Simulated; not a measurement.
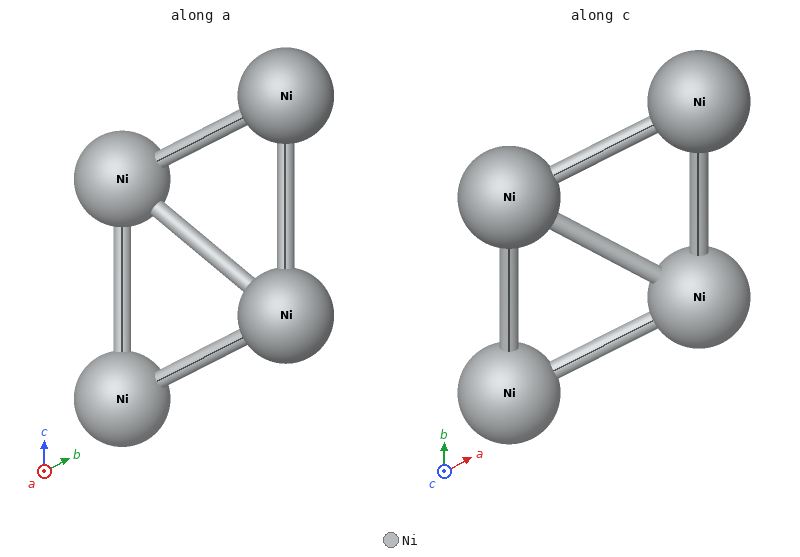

We look at a ball-and-stick model of the crystal along the a axis and along the c axis. The frame is the conventional unit cell; atoms at its boundary are shown with their periodic copies.

Ni, space group P-1 (No. 2), a = 2.25 Å, b = 2.30 Å, c = 2.48 Å, α = 63.59°, β = 84.86°, γ = 63.82°.

The calculation used DFT PBEsol, scalar-relativistic, plane waves, PAW, with a kinetic-energy cutoff of 420 eV, k-points about 0.22 Å⁻¹ apart, Gaussian smearing of 0.15 eV, collinear spins. The state is ferromagnetic, in a cell of 1 atoms.

> Classify it as metallic or gapped, with the value.

No gap: in this calculation bands cross the Fermi level.

> How far is the cell from zero pressure?

The computed pressure is 13.7 GPa (compressed: it would expand). The stress isn't hydrostatic: its largest component is 24.5 GPa in size.

The structure was taken from a structure as deposited in the Crystallography Open Database. The cell was then strained or its atoms displaced on purpose. It went into a calculation with the program.

At this level of theory the cell isn't at rest (compressed, at 14 GPa), so its distances can differ from those at equilibrium, the more so the softer the solid, and its magnetic state may change on relaxation.

Cost: the PBEsol single point behind this took 54 s of wall time on one thread of Arm Neoverse V2, with a peak memory of 0.8 GiB. The command was `dft run input.yaml --threads 1 --pin off --max-ram 2560MiB --backend cpu --events-out ev --progress --plain --runs-dir out`. The host was shared with other jobs. The program was a development build.
